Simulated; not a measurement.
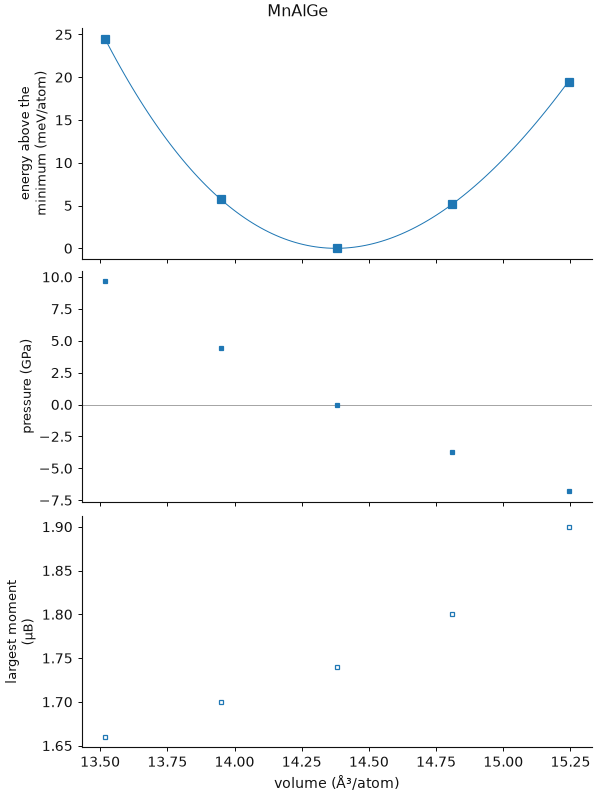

Calculation: third-order Birch-Murnaghan fit to density functional energies at scaled volumes of the given relaxed cell, shape and atoms relaxed at each volume (as far as symmetry leaves them free); energies count from the fitted minimum; plane waves with PAW datasets, Γ-centred k mesh. Level: PBEsol, collinear spin. The state reached is ferromagnetic.

wave cutoff 420 eV; k mesh 10×10×6; occupations Gaussian; smearing width 0.1 eV.

Cell as given: a = 3.848 Å, b = 3.848 Å, c = 5.826 Å, α = 90.00°, β = 90.00°, γ = 90.00°; 6 atoms.

Energy above the minimum, pressure and largest moment against volume for MnAlGe, space group P4/nmm (No. 129).

A third-order Birch–Murnaghan fit gives V0 = 14.38 Å³/atom, B0 = 135 GPa and B′ = 5.0. The energy above the minimum is 24.5 meV/atom at volume 13.517 Å³/atom and 19.5 meV/atom at 15.243 Å³/atom; the lowest computed point is at volume 14.380 Å³/atom (0.0 meV/atom). The pressure falls from 9.67 GPa at volume 13.517 Å³/atom to −6.80 GPa at 15.243 Å³/atom, and changes sign near 14.38 Å³/atom. The largest moment rises from 1.66 μB at volume 13.517 Å³/atom to 1.90 μB at 15.243 Å³/atom. The solid is metallic at every point.

Wall-clock times with 6 atoms in the input, where recorded: PBEsol fixed-volume relaxation (4 runs), 3.2 to 5.7 min each; PBEsol cell relaxation, 5.3 min. They ran on one thread of Arm Neoverse N1. This isn't a like-for-like benchmark. The hosts were shared, and the program was a development build.
